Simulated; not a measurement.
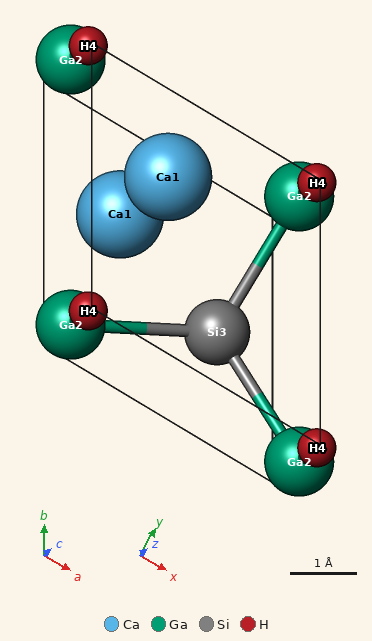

Energy scan for a crystal of CaGaSiH (P3m1), in which the cell is strained equally along x and y, with the atoms kept at their fractional coordinates. x, y and z are the Cartesian axes of the input. The picture shows the reference cell. Style: ball-and-stick. Shown: the cell of the calculation, along the c axis, with a slight tilt.

Theory: DFT PBE, scalar-relativistic, plane waves, PAW. Set-up: plane-wave cutoff 420 eV; k-point mesh 9 × 9 × 8; occupations gaussian; smearing width 0.03 eV; no spin polarisation. Energies (free energies at the smearing named) are counted from the cell as listed in its source, which wasn't relaxed.

The input:
```yaml
crystal:
  lattice:
    - [4.0911015028, 0.0, 0.0]
    - [-2.0455507514, 3.5429978309, 0.0]
    - [0.0, 0.0, 4.7628]
  atoms:
    - { symbol: Ca, position: [0.3333333333, 0.6666666667, 0.0] }
    - { symbol: Ga, position: [0.0, 0.0, 0.5568] }
    - { symbol: Si, position: [0.6666666667, 0.3333333333, 0.4337] }
    - { symbol: H, position: [0.0, 0.0, 0.925] }
basis:
  ecutwfc: 420
kpoints:
  mp_grid: { grid: [9, 9, 8] }
hamiltonian:
  xc: pbe
scf:
  occupations: { method: gaussian, width: 0.03 }
output:
  forces: true
  stress: true
  eigenvalues: true
```

Question: Give the energy at each point (the strain: −0.020, −0.010, 0.000, 0.005, 0.015).

Answer:
```
strain  ΔE (meV/atom)
−0.020            9.3
−0.010            2.4
 0.000            0.0
 0.005            0.4
 0.015            4.1
```

Of the computed points the lowest is at the strain 0.00, 0.0 meV/atom. At the ends of the scan the energy is 9.3 meV/atom (−0.02) and 4.1 meV/atom (0.015). The curvature at zero strain, (1/V) d²E/dε², is about 390 GPa; it is C₁₁ + C₂₂ + 2C₁₂ with clamped ions. The distortion keeps the space group P3m1. At the strain −0.02 the cell of the drawing goes a 4.091 → 4.009 Å, b 4.091 → 4.009 Å.

Cost: 5 of the runs behind this (PBE single point; inputs of 4 atoms) took 9.4 to 11 s of wall time each (median 9.6 s), on one thread (processor not recorded). The program was a development build.
